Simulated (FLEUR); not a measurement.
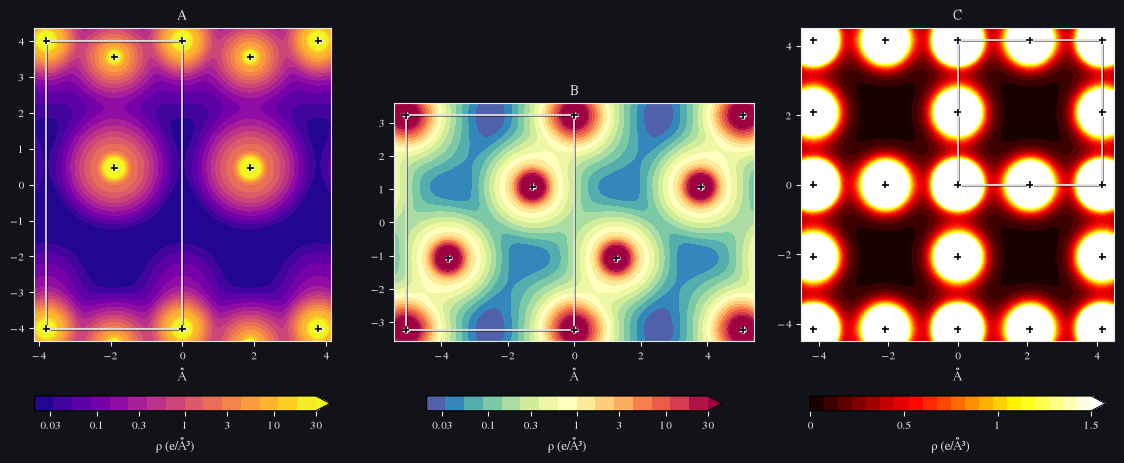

The electron density of 3 systems, each on a plane through atoms (crosses mark nuclei in the plane).

The calculation used FLEUR MaX-R8.1 (later development tree), Kohn-Sham DFT of a periodic cell, PBEsol, all-electron.

System 1: CuO, the (001) plane of the conventional cell. Space group P4/mmm; a cell that goes back to a database of computed crystals (as listed there, or changed since), not necessarily the ambient phase.

```
Cu O
1.0
     4.16094    0.00000    0.00000
     0.00000    4.16094    0.00000
     0.00000    0.00000    3.88764
Cu O
3 3
Direct
  0.50000 0.00000 0.50000
  0.00000 0.50000 0.50000
  0.00000 0.00000 0.00000
  0.00000 0.00000 0.50000
  0.50000 0.00000 0.00000
  0.00000 0.50000 0.00000
```

System 2: PtSe₂, the (110) plane of the conventional cell. Space group P-3m1; not relaxed (largest force 0.3 eV/Å).

```cif
data_structure
_symmetry_space_group_name_H-M 'P 1'
_symmetry_Int_Tables_number 1
_cell_length_a 3.7240
_cell_length_b 3.7240
_cell_length_c 5.0620
_cell_angle_alpha 90.000
_cell_angle_beta 90.000
_cell_angle_gamma 120.000
_cell_volume 60.80
loop_
_atom_site_label
_atom_site_type_symbol
_atom_site_fract_x
_atom_site_fract_y
_atom_site_fract_z
_atom_site_occupancy
Pt1 Pt 0.00000 0.00000 0.00000 1
Se1 Se 0.66667 0.33333 0.75000 1
Se2 Se 0.33333 0.66667 0.25000 1
```

System 3: TiClO, the (100) plane of the conventional cell. Space group Pmmn; not relaxed (largest force 1.8 eV/Å).

### Match each panel to its system.

Panel A is system 3, TiClO: the plane holds Ti, Cl and O. Ti–O (1.95 Å): ρ is about 0.7 e/Å³ halfway. Panel B is system 2, PtSe₂: the plane holds Pt and Se. Pt–Se (2.49 Å): ρ at the midpoint is about 0.59 e/Å³. Panel C is system 1, CuO: the plane holds Cu and O. Cu–O (2.08 Å): the density is about 0.47 e/Å³ at the midpoint.

Wall time of the runs: PBEsol single point (2 runs, 3 to 6 atoms), 97 s to 15 min each on 4 MPI ranks; PBEsol band structure (6 atoms), 15 min on one thread. They ran on various Arm Neoverse and Intel Xeon processors. Launch command of the longest: `inpgen -f crystal.txt -profile fastHighL; mpirun -n 4 fleur_MPI -pe_per_kpt 1`. Each time covers all that its run computed. The hosts were shared with other jobs.
